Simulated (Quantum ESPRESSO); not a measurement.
**Single-point calculation, with input and output: LiMnO$_{2}$**

The run: single-point calculation of LiMnO$_{2}$ (R-3m, 4 atoms in the cell). Method and program: Kohn-Sham DFT of a periodic cell, PBE, GBRV 1.5 PBE, spin-polarised (Quantum ESPRESSO 7.5).

The structure derives from a Materials Project entry.

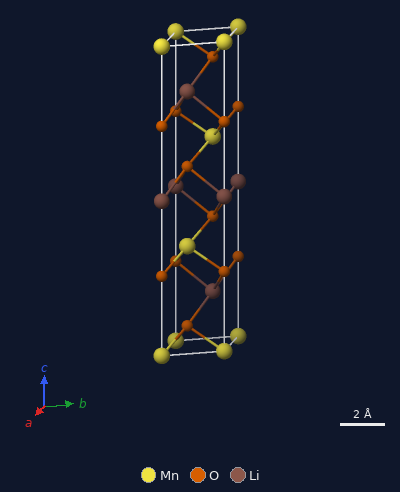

Figure 1. The structure (ball-and-stick view of the cell 3 times as large as that of the calculation, set on its symmetry axes, seen slightly off an axis). Near neighbours in the crystal (not all of them lie inside the picture): Mn has 6 O at 2.07 Å; O has 3 Li at 2.20 Å and 3 Mn at 2.07 Å; Li has 6 O at 2.20 Å.

## Input file
```
&CONTROL
  calculation = 'scf'
  prefix = 'pwscf'
  outdir = './tmp'
  pseudo_dir = './pseudo'
  tprnfor = .true.
  tstress = .true.
  disk_io = 'nowf'
/
&SYSTEM
  ibrav = 0
  nat = 4
  ntyp = 3
  ecutwfc = 45
  ecutrho = 360
  nbnd = 25
  occupations = 'smearing'
  smearing = 'gaussian'
  degauss = 0.00367493
  nspin = 2
  starting_magnetization(1) = 0.2667
  starting_magnetization(2) = 0
  starting_magnetization(3) = 0
/
&ELECTRONS
  conv_thr = 8d-10
  electron_maxstep = 80
  mixing_beta = 0.3
/
ATOMIC_SPECIES
Mn    54.9380 mn_pbe_v1.5.uspp.F.UPF
O     15.9990 o_pbe_v1.2.uspp.F.UPF
Li     6.9400 li_pbe_v1.4.uspp.F.UPF
CELL_PARAMETERS angstrom
   1.5111172702    0.8724439627    4.8833847127
  -1.5111172702    0.8724439627    4.8833847127
   0.0000000000   -1.7448879254    4.8833847127
ATOMIC_POSITIONS crystal
Mn     0.0000000000    0.0000000000    0.0000000000
O      0.7424200000    0.7424200000    0.7424200000
O      0.2575800000    0.2575800000    0.2575800000
Li     0.5000000000    0.5000000000    0.5000000000
K_POINTS automatic
10 10 10 0 0 0
```

Launch command:
```bash
OMP_NUM_THREADS=1 mpirun -n 16 pw.x -nk 1 -in pw.in > pw.out
```

## Output
```
This program is part of the open-source Quantum ESPRESSO suite
     for quantum simulation of materials; please cite
         "P. Giannozzi et al., J. Phys.:Condens. Matter 21 395502 (2009);
         "P. Giannozzi et al., J. Phys.:Condens. Matter 29 465901 (2017);
         "P. Giannozzi et al., J. Chem. Phys. 152 154105 (2020);
          URL
     in publications or presentations arising from this work. More details at

     Message from routine setup:
     using ibrav=0 with symmetry is DISCOURAGED, use correct ibrav instead

     Subspace diagonalization in iterative solution of the eigenvalue problem:
     a serial algorithm will be used

     --------------------
     sticks:   dense  smooth     PW     G-vecs:    dense   smooth      PW
     Min          96      47     16                 1881      661     132
     Max          97      48     17                 1883      663     134
     Sum        1545     765    265                30109    10593    2135

     Using Slab Decomposition

     bravais-lattice index     =            0
     lattice parameter (alat)  =       9.7997  a.u.
     unit-cell volume          =     260.6781 (a.u.)^3
     number of atoms/cell      =            4
     number of atomic types    =            3
     number of electrons       =        30.00
     number of Kohn-Sham states=           25
     kinetic-energy cutoff     =      45.0000  Ry
     charge density cutoff     =     360.0000  Ry
     scf convergence threshold =      8.0E-10
     mixing beta               =       0.3000
     number of iterations used =            8  plain     mixing
     Exchange-correlation=  SLA  PW   PBX  PBC
                           (   1   4   3   4   0   0   0)

     celldm(1)=   9.799661  celldm(2)=   0.000000  celldm(3)=   0.000000
     celldm(4)=   0.000000  celldm(5)=   0.000000  celldm(6)=   0.000000

     crystal axes: (cart. coord. in units of alat)
               a(1) = (   0.291398   0.168238   0.941692 )
               a(2) = (  -0.291398   0.168238   0.941692 )
               a(3) = (   0.000000  -0.336477   0.941692 )

     reciprocal axes: (cart. coord. in units 2 pi/alat)
               b(1) = (  1.715869  0.990657  0.353973 )
               b(2) = ( -1.715869  0.990657  0.353973 )
               b(3) = (  0.000000 -1.981314  0.353973 )

     PseudoPot. # 1 for Mn read from file:
     mn_pbe_v1.5.uspp.F.UPF
     Pseudo is Ultrasoft + core correction, Zval = 15.0
     Generated by new atomic code, or converted to UPF format
     Using radial grid of  859 points,  6 beta functions with:
                l(1) =   0
                l(2) =   0
                l(3) =   1
                l(4) =   1
                l(5) =   2
                l(6) =   2
     Q(r) pseudized with  8 coefficients,  rinner =    0.950   0.950   0.950
                                                       0.950   0.950

     PseudoPot. # 2 for O  read from file:
     o_pbe_v1.2.uspp.F.UPF
     Pseudo is Ultrasoft + core correction, Zval =  6.0
     Generated by new atomic code, or converted to UPF format
     Using radial grid of  737 points,  5 beta functions with:
                l(1) =   0
                l(2) =   0
                l(3) =   1
                l(4) =   1
                l(5) =   2
     Q(r) pseudized with  8 coefficients,  rinner =    0.900   0.900   0.900
                                                       0.900   0.900

     PseudoPot. # 3 for Li read from file:
     li_pbe_v1.4.uspp.F.UPF
     Pseudo is Ultrasoft, Zval =  3.0
     Generated by new atomic code, or converted to UPF format
     Using radial grid of  751 points,  5 beta functions with:
                l(1) =   0
                l(2) =   0
                l(3) =   0
                l(4) =   1
                l(5) =   1
     Q(r) pseudized with 10 coefficients,  rinner =    1.150   1.150   1.150

     atomic species   valence    mass     pseudopotential
     Mn               15.00    54.93800     Mn( 1.00)
     O                 6.00    15.99900     O ( 1.00)
     Li                3.00     6.94000     Li( 1.00)

     Starting magnetic structure
     atomic species   magnetization
     Mn              0.267
     O               0.000
     Li              0.000

     12 Sym. Ops., with inversion, found

   Cartesian axes

     site n.     atom                  positions (alat units)
         1        Mn     tau(   1) = (   0.0000000   0.0000000   0.0000000  )
         2        O      tau(   2) = (  -0.0000000  -0.0000000   2.0973922  )
         3        O      tau(   3) = (   0.0000000  -0.0000000   0.7276828  )
         4        Li     tau(   4) = (   0.0000000   0.0000000   1.4125375  )

     number of k points=   116  Gaussian smearing, width (Ry)=  0.0037

     Number of k-points >= 100: set verbosity='high' to print them.

     Dense  grid:    30109 G-vectors     FFT dimensions: (  60,  60,  60)

     Smooth grid:    10593 G-vectors     FFT dimensions: (  45,  45,  45)

     Check: negative core charge=   -0.000011
     Generating pointlists ...
     new r_m :   0.1645 (alat units)  1.6120 (a.u.) for type    1
     new r_m :   0.1645 (alat units)  1.6120 (a.u.) for type    2
     new r_m :   0.1746 (alat units)  1.7111 (a.u.) for type    3

     Initial potential from superposition of free atoms

     starting charge      29.0492, renormalised to      30.0000
     Starting wfcs are   26 randomized atomic wfcs

     Self-consistent Calculation

     iteration #  1     ecut=    45.00 Ry     beta= 0.30
     Davidson diagonalization with overlap
     ethr =  1.00E-02,  avg # of iterations =  3.9

     total energy              =    -289.41291179 Ry
     estimated scf accuracy    <       3.74558934 Ry

     total magnetization       =     3.07 Bohr mag/cell
     absolute magnetization    =     3.07 Bohr mag/cell

     iteration #  2     ecut=    45.00 Ry     beta= 0.30
     Davidson diagonalization with overlap
     ethr =  1.00E-02,  avg # of iterations =  2.0

     total energy              =    -289.83032494 Ry
     estimated scf accuracy    <       3.79397064 Ry

     total magnetization       =     2.03 Bohr mag/cell
     absolute magnetization    =     2.17 Bohr mag/cell

     iteration #  3     ecut=    45.00 Ry     beta= 0.30
     Davidson diagonalization with overlap
     ethr =  1.00E-02,  avg # of iterations =  1.0

     total energy              =    -290.49739210 Ry
     estimated scf accuracy    <       0.28779980 Ry

     total magnetization       =     3.97 Bohr mag/cell
     absolute magnetization    =     3.97 Bohr mag/cell

     iteration #  4     ecut=    45.00 Ry     beta= 0.30
     Davidson diagonalization with overlap
     ethr =  9.59E-04,  avg # of iterations =  1.1

     total energy              =    -290.49821415 Ry
     estimated scf accuracy    <       0.07711111 Ry

     total magnetization       =     3.97 Bohr mag/cell
     absolute magnetization    =     3.98 Bohr mag/cell

     iteration #  5     ecut=    45.00 Ry     beta= 0.30
     Davidson diagonalization with overlap
     ethr =  2.57E-04,  avg # of iterations =  1.2

     negative rho (up, down):  0.000E+00 5.948E-05

     total energy              =    -290.50803252 Ry
     estimated scf accuracy    <       0.00901234 Ry

     total magnetization       =     3.99 Bohr mag/cell
     absolute magnetization    =     3.99 Bohr mag/cell

     iteration #  6     ecut=    45.00 Ry     beta= 0.30
     Davidson diagonalization with overlap
     ethr =  3.00E-05,  avg # of iterations =  2.3

     negative rho (up, down):  0.000E+00 7.945E-05

     total energy              =    -290.50813980 Ry
     estimated scf accuracy    <       0.00257474 Ry

     total magnetization       =     4.00 Bohr mag/cell
     absolute magnetization    =     4.01 Bohr mag/cell

     iteration #  7     ecut=    45.00 Ry     beta= 0.30
     Davidson diagonalization with overlap
     ethr =  8.58E-06,  avg # of iterations =  2.4

     negative rho (up, down):  0.000E+00 8.668E-05

     total energy              =    -290.50864390 Ry
     estimated scf accuracy    <       0.00019513 Ry

     total magnetization       =     4.00 Bohr mag/cell
     absolute magnetization    =     4.01 Bohr mag/cell

     iteration #  8     ecut=    45.00 Ry     beta= 0.30
     Davidson diagonalization with overlap
     ethr =  6.50E-07,  avg # of iterations =  2.6

     negative rho (up, down):  0.000E+00 8.743E-05

     total energy              =    -290.50869498 Ry
     estimated scf accuracy    <       0.00004726 Ry

     total magnetization       =     4.00 Bohr mag/cell
     absolute magnetization    =     4.01 Bohr mag/cell

     iteration #  9     ecut=    45.00 Ry     beta= 0.30
     Davidson diagonalization with overlap
     ethr =  1.58E-07,  avg # of iterations =  1.2

     negative rho (up, down):  0.000E+00 8.833E-05

     total energy              =    -290.50870099 Ry
     estimated scf accuracy    <       0.00000382 Ry

     total magnetization       =     4.00 Bohr mag/cell
     absolute magnetization    =     4.01 Bohr mag/cell

     iteration # 10     ecut=    45.00 Ry     beta= 0.30
     Davidson diagonalization with overlap
     ethr =  1.27E-08,  avg # of iterations =  2.0

     negative rho (up, down):  0.000E+00 8.861E-05

     total energy              =    -290.50870222 Ry
     estimated scf accuracy    <       0.00000036 Ry

     total magnetization       =     4.00 Bohr mag/cell
     absolute magnetization    =     4.01 Bohr mag/cell

     iteration # 11     ecut=    45.00 Ry     beta= 0.30
     Davidson diagonalization with overlap
     ethr =  1.21E-09,  avg # of iterations =  2.1

     negative rho (up, down):  0.000E+00 8.859E-05

     total energy              =    -290.50870244 Ry
     estimated scf accuracy    <       0.00000004 Ry

     total magnetization       =     4.00 Bohr mag/cell
     absolute magnetization    =     4.01 Bohr mag/cell

     iteration # 12     ecut=    45.00 Ry     beta= 0.30
     Davidson diagonalization with overlap
     ethr =  1.47E-10,  avg # of iterations =  1.7

     negative rho (up, down):  0.000E+00 8.857E-05

     total energy              =    -290.50870246 Ry
     estimated scf accuracy    <       0.00000004 Ry

     total magnetization       =     4.00 Bohr mag/cell
     absolute magnetization    =     4.01 Bohr mag/cell

     iteration # 13     ecut=    45.00 Ry     beta= 0.30
     Davidson diagonalization with overlap
     ethr =  1.45E-10,  avg # of iterations =  1.1

     negative rho (up, down):  0.000E+00 8.855E-05

     Magnetic moment per site  (integrated on atomic sphere of radius R)
     atom   1 (R=0.164)  charge= 12.1913  magn=  3.4089
     atom   2 (R=0.164)  charge=  5.6113  magn=  0.0600
     atom   3 (R=0.164)  charge=  5.6113  magn=  0.0600
     atom   4 (R=0.175)  charge=  2.1870  magn=  0.0072

     End of self-consistent calculation

     Number of k-points >= 100: set verbosity='high' to print the bands.

     the Fermi energy is     9.5476 ev

!    total energy              =    -290.50870249 Ry
     estimated scf accuracy    <          6.5E-10 Ry
     smearing contrib. (-TS)   =      -0.00016319 Ry
     internal energy E=F+TS    =    -290.50853930 Ry

     The total energy is F=E-TS. E is the sum of the following terms:
     one-electron contribution =    -169.92385675 Ry
     hartree contribution      =      97.29605892 Ry
     xc contribution           =     -44.70866175 Ry
     ewald contribution        =    -173.17207973 Ry

     total magnetization       =     4.00 Bohr mag/cell
     absolute magnetization    =     4.01 Bohr mag/cell

     convergence has been achieved in  13 iterations

     negative rho (up, down):  0.000E+00 8.855E-05

     Forces acting on atoms (cartesian axes, Ry/au):

     atom    1 type  1   force =    -0.00000000    0.00000000    0.00000000
     atom    2 type  2   force =    -0.00000000    0.00000000   -0.01476752
     atom    3 type  2   force =     0.00000000   -0.00000000    0.01476752
     atom    4 type  3   force =     0.00000000   -0.00000000    0.00000000

     Total force =     0.020884     Total SCF correction =     0.000002

     Computing stress (Cartesian axis) and pressure

     negative rho (up, down):  0.000E+00 8.855E-05
          total   stress  (Ry/bohr**3)                   (kbar)     P=      -56.14
  -0.00042493   0.00000000  -0.00000000          -62.51        0.00       -0.00
   0.00000000  -0.00042493  -0.00000000            0.00      -62.51       -0.00
   0.00000000  -0.00000000  -0.00029511            0.00       -0.00      -43.41

=------------------------------------------------------------------------------=
   JOB DONE.
=------------------------------------------------------------------------------=
```

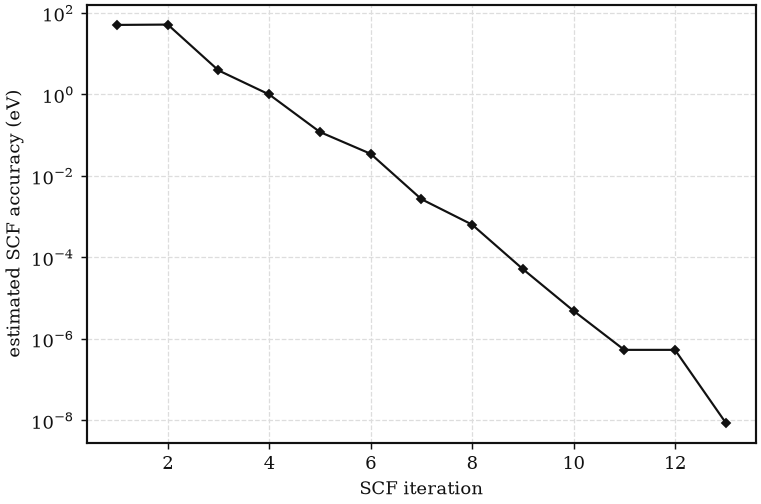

Figure 2. Convergence of the self-consistent field: estimated SCF accuracy against the iteration. The field takes 13 iterations in all.

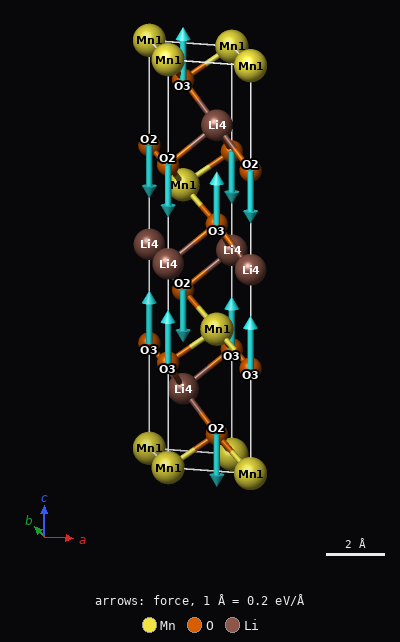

Figure 3. Forces on the atoms as teal arrows (ball-and-stick view of the cell 3 times as large as that of the calculation, set on its symmetry axes, seen slightly off an axis; atoms are numbered from 1 in the order of the input). The largest act on O2, O3 (0.38 eV/Å). The geometry is not a stationary point of this energy.

## Key numbers

```json
{"quantity": "outcome", "value": "converged"}
{"quantity": "space group (tolerance 0.01 Å)", "value": "R-3m (166)"}
{"quantity": "electrons treated", "value": "30"}
{"quantity": "free energy", "value": "−3952.5723 eV"}
{"quantity": "Fermi energy", "value": "9.548 eV"}
{"quantity": "gap on the k-point mesh", "value": "none (metallic)"}
{"quantity": "net moment of the cell", "value": "4.00 μB"}
{"quantity": "integrated absolute moment", "value": "4.01 μB"}
{"quantity": "pressure", "value": "−5.61 GPa"}
{"quantity": "largest force (length of the vector)", "value": "0.380 eV/Å"}
{"quantity": "hardware", "value": "16 threads of Arm Neoverse N1, 90 GiB of memory available, host not shared"}
{"quantity": "wall time", "value": "68 s (CPU time 18 min)"}
{"quantity": "peak memory", "value": "0.96 GiB"}
```

Notes on the run: negative rho. The cell is under a tension of 5.6 GPa at this level, so it is not at its equilibrium volume.
